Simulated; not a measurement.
Read the following structure.

```
In As
1.0
     5.65293    0.00000    0.00000
     0.00000    5.65293    0.00000
     0.00000    0.00000    5.65293
In As
4 4
Direct
  0.50000 0.00000 0.00000
  0.50000 0.50000 0.50000
  0.00000 0.00000 0.50000
  0.00000 0.50000 0.00000
  0.00000 0.00000 0.00000
  0.00000 0.50000 0.50000
  0.50000 0.00000 0.50000
  0.50000 0.50000 0.00000
```

Question: Work out the structure from the coordinates.

Answer: The stoichiometry is InAs. It is face-centred cubic, space group Fm-3m (No. 225). Type of structure: rock salt (NaCl type). One cell contains 4 In, 4 As, 8 atoms in all. Each In atom has six As in an octahedral arrangement at 2.83 Å around it. Each As atom has six In in an octahedral arrangement at 2.83 Å around it. The bonds build a three-dimensional framework.

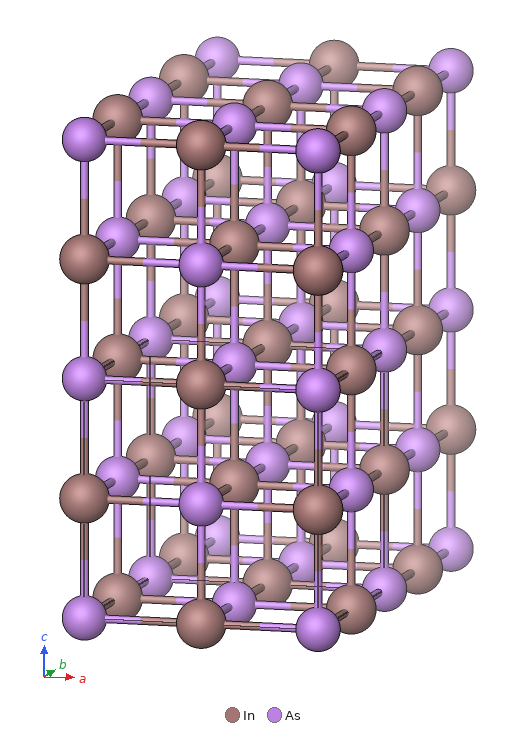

Ball-and-stick drawing of the structure, looking slightly off an axis. 1×2×2 cells are drawn; the solid outline is the conventional unit cell. Colours: indium brown, arsenic purple.

The structure was taken from a structure listed in the Materials Project. The picture shows the end point of a geometry optimisation with DFT PBEsol, scalar-relativistic, plane waves, PAW.

The PBEsol cell relaxation behind this (2 atoms in its input) took 46 s (wall time) on 2 threads of Intel Xeon at 2.5 GHz (Skylake/Cascade Lake), with a peak memory of 0.42 GiB. Command: `dft run input.yaml --threads 2 --pin off --max-ram 5120MiB --backend cpu --events-out ev --progress --plain --runs-dir out`. The host was shared, so the time is rough. The program was a development build.
